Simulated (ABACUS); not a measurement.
# A series of single points on TlBr

System: TlBr (2 atoms in the cell).
Method: Kohn-Sham DFT of a periodic cell, PBEsol, PseudoDojo NC SR 0.4.1 PBEsol standard, no spin polarisation (ABACUS 3.10.1).

The 7 runs differ only in the geometry, by an even scaling of the cell at fixed fractional positions. The structure derives from an entry of the Crystallography Open Database.

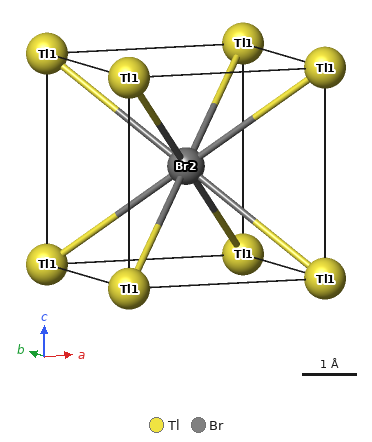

Figure 1. The structure of run 4 (ball-and-stick view of the cell of the calculation, seen slightly off an axis; atoms are numbered from 1 in the order of the input).

### The input of run 4
```
INPUT_PARAMETERS
suffix              TlBr
calculation         scf
basis_type          pw
pseudo_dir          ./
symmetry            1
dft_functional      pbesol
ecutwfc             61
pseudo_rcut         7
nspin               1
nbands              14
ks_solver           dav
smearing_method     fd
smearing_sigma      0.00367493
scf_thr             1e-08
scf_nmax            100
mixing_type         broyden
mixing_beta         0.7
cal_force           1
cal_stress          1
kpar                4
```

### File STRU of run 4
```
ATOMIC_SPECIES
Tl 204.3800 Tl.upf
Br 79.9040 Br.upf

LATTICE_CONSTANT
1.8897261246

LATTICE_VECTORS
3.9800000000 0.0000000000 0.0000000000
0.0000000000 3.9800000000 0.0000000000
0.0000000000 0.0000000000 3.9800000000

ATOMIC_POSITIONS
Direct

Tl
0.0
1
0.0000000000 0.0000000000 0.0000000000 1 1 1

Br
0.0
1
0.5000000000 0.5000000000 0.5000000000 1 1 1
```

### File KPT of run 4
```
K_POINTS
0
Gamma
7 7 7 0 0 0
```

Command:
```bash
OMP_NUM_THREADS=1 mpirun -np 4 abacus > log
```

Run 3 differs from it as follows:
```diff
-3.9800000000 0.0000000000 0.0000000000
-0.0000000000 3.9800000000 0.0000000000
-0.0000000000 0.0000000000 3.9800000000
+3.9532877857 0.0000000000 0.0000000000
+0.0000000000 3.9532877857 0.0000000000
+0.0000000000 0.0000000000 3.9532877857
```

### Results, with one run withheld

```csv
run,volume per atom (Å³),"free energy per atom, from the lowest run given (meV)",pressure (GPa),gap on the mesh (eV)
1,29.631,0.06,0.31,2.11
2,30.262,0.00,−0.26,2.14
3,30.892,?,?,?
4,31.522,5.95,−1.22,2.19
5,32.153,11.47,−1.60,2.22
6,32.783,18.41,−1.94,2.25
7,33.414,26.58,−2.24,2.27
```

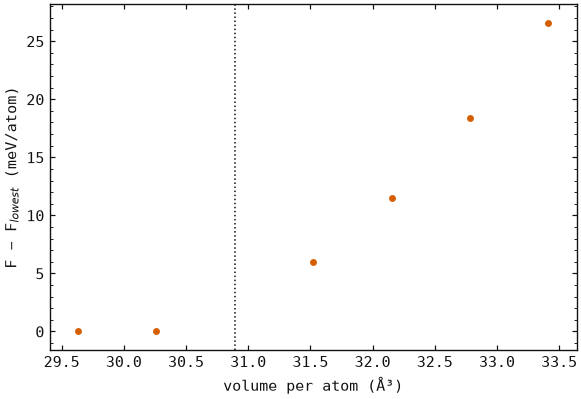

Figure 2. Free energy per atom of the runs given; the dotted line marks run 3.

What should run 3 give?

A cubic polynomial in V^(−2/3) (the Birch–Murnaghan form), fitted to the 6 runs given, misses them by under 0.01 meV per atom. With x = V^(−2/3) − 0.10009 Å⁻², it reads F = 6.3938 − 3674.6 x + 4.9577e+05 x² + 3.355e+06 x³ (meV per atom). At run 3 it gives 2.05 meV per atom, and the run itself gives 2.05. The slope of the fit gives a pressure −dF/dV of −0.77 GPa there, and the run prints −0.78 GPa. The fit has its minimum at 29.960 Å³ per atom, where V d²F/dV² gives 27.2 GPa: the bulk modulus at this level, since symmetry fixes the shape and the positions. The gap on the mesh goes, without turning, from 2.11 eV in run 1 to 2.27 eV in run 7; run 3 has 2.17 eV. These are gaps of this functional on this mesh, which can miss the band edges; they aren't the measured gap.

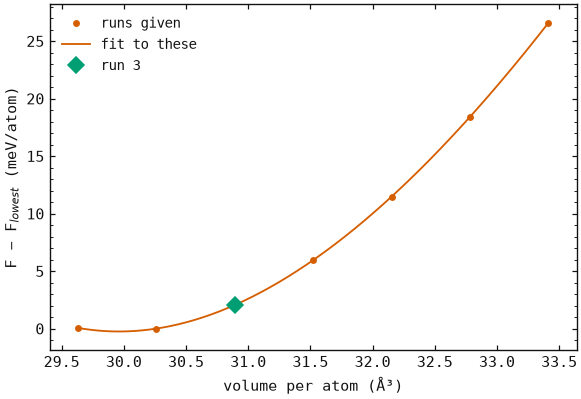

Figure 3. The fit and the withheld run.

### Some lines of the output (run 3)
```
[...]
                             Volume (A^3) = 61.7838
 E_Fermi        0.4665258554         6.3474098973
 E_Fermi        0.4736067104         6.4437498722
 E_Fermi        0.4743012137         6.4531990748
 E_Fermi        0.4679873460         6.3672944974
 E_Fermi        0.4752518251         6.4661328066
 E_Fermi        0.4751532568         6.4647917154
 E_Fermi        0.4751731395         6.4650622340
 E_KS(sigma->0) -152.9253183922      -2080.6556985987
 E_Fermi        0.4751838171         6.4652075105
 final etot is -2080.6556986 eV
 EFERMI = 6.4652075105 eV
 TOTAL-PRESSURE: -7.775503 KBAR
 !FINAL_ETOT_IS -2080.6556985987317603 eV
```

Notes: Spin–orbit coupling is left out, which matters for Tl.

Cost: 7 timed runs behind this (PBEsol equation of state; inputs of 2 atoms) took 2.9 to 3.6 s of wall time each (median 3.4 s), on 4 MPI ranks of Intel Xeon 6975P-C (Granite Rapids). The hosts were shared, so the times are rough.
